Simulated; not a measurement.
Start from this file.

```xyz
2
Lattice="3.0428 0.0000 0.0000 0.0000 3.0428 0.0000 0.0000 0.0000 3.3777" Properties=species:S:1:pos:R:3 pbc="T T T"
Ta    1.5214    1.5214    1.6888
Ru    0.0000    0.0000    0.0000
```

Question: Interpret the file: composition, symmetry and coordination.

Answer: The stoichiometry is TaRu. Its lattice is primitive tetragonal, its space group P4/mmm (No. 123). The cell holds 2 atoms (1 Ta, 1 Ru), Z = 1. Each Ta is bonded to eight Ru and four Ta (2.74 Å to Ru, 3.04 Å to Ta). Each Ru has eight Ta and four Ru (2.74 Å to Ta, 3.04 Å to Ru). Some metal-metal contacts may not be counted. The bonds build a three-dimensional framework.

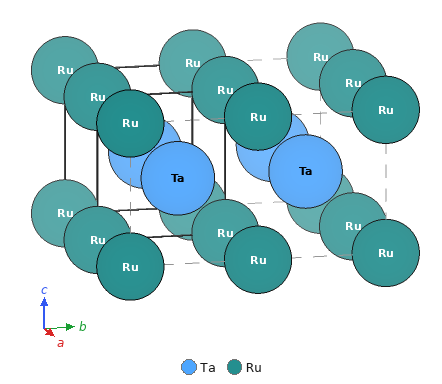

Spheres-only drawing of the structure, looking slightly off an axis. The solid frame is a single conventional unit cell within a 2×2×1 block.

The cell started as a structure as deposited in the Crystallography Open Database. The cell was then strained or its atoms displaced on purpose. A calculation with the program used it as input.

At this level of theory the cell isn't at rest (stretched, at -8 GPa), so its distances can differ from those at equilibrium, the more so the softer the solid.

Timing: the run behind this (2 atoms in its input) took 83 s (wall time) on one thread of Arm Neoverse V2, with a peak memory of 0.72 GiB. The command was `dft run input.yaml --threads 1 --pin off --max-ram 3072MiB --backend cpu --events-out ev --progress --plain --runs-dir out`. The host was shared, so the time is rough. The program was a development build.
